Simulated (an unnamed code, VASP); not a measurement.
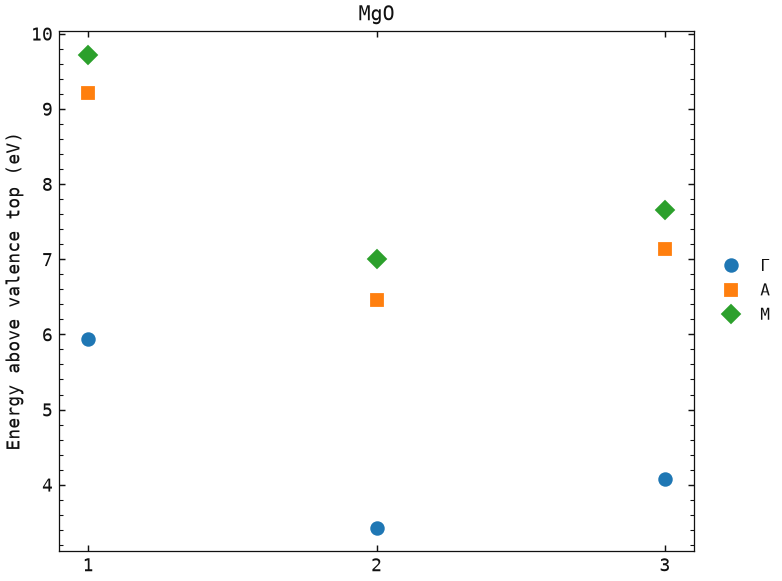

Lowest conduction level at each named k point, counted from the valence-band top at Γ, by several methods on one cell of MgO, space group P6_3/mmc, 4 atoms in the cell, relaxed with r2SCAN; a = 3.484 Å, c = 4.185 Å (hexagonal axes). All runs are without spin-orbit coupling and carry no moments. The cell is at 4 GPa in PBE.

Q: Which column is which method? They are PBE, G0W0@r2SCAN and r2SCAN.

A: 1 is G0W0@r2SCAN; 2 is PBE; 3 is r2SCAN.

| method | program | Γ (eV) | A (eV) | M (eV) |
| --- | --- | --- | --- | --- |
| PBE | VASP | 3.43 | 6.46 | 7.00 |
| r2SCAN | VASP | 4.08 | 7.14 | 7.66 |
| G0W0@r2SCAN | unnamed code | 5.94 | 9.21 | 9.72 |

Q: Do the methods agree on which of these conduction levels is lowest?

A: Yes: all put it at Γ.

Settings. PBE: VASP PAW recommended PBE set, 12×12×6 k mesh, 520 eV cutoff, Fermi-Dirac smearing of 0.02 eV (VASP 6.6.1). r2SCAN: VASP PAW recommended PBE set, 12×12×6 k mesh, 520 eV cutoff, Gaussian smearing of 0.01 eV (VASP 6.6.1). G0W0@r2SCAN: r2SCAN, unnamed-code norm-conserving set, 6×6×4 k mesh, 1290 eV cutoff, fixed occupations (unnamed code), G0W0 with empty bands 165, screening cutoff 140 eV and frequency treatment contour deformation.

The runs come from different programs and meshes, which adds differences of its own. The usual form of MgO is rocksalt. LDA, GGA and most meta-GGA functionals understate gaps. r2SCAN: the PAW data sets were made with another functional. G0W0@r2SCAN: the potentials were made for another functional. The GW values are at finite bands, cutoffs and mesh, short of the basis limit.

Wall times: unnamed code, 4.1 min on 2 threads of Arm Neoverse V1. The hosts were shared, so the times are rough. The unnamed code was a development build.
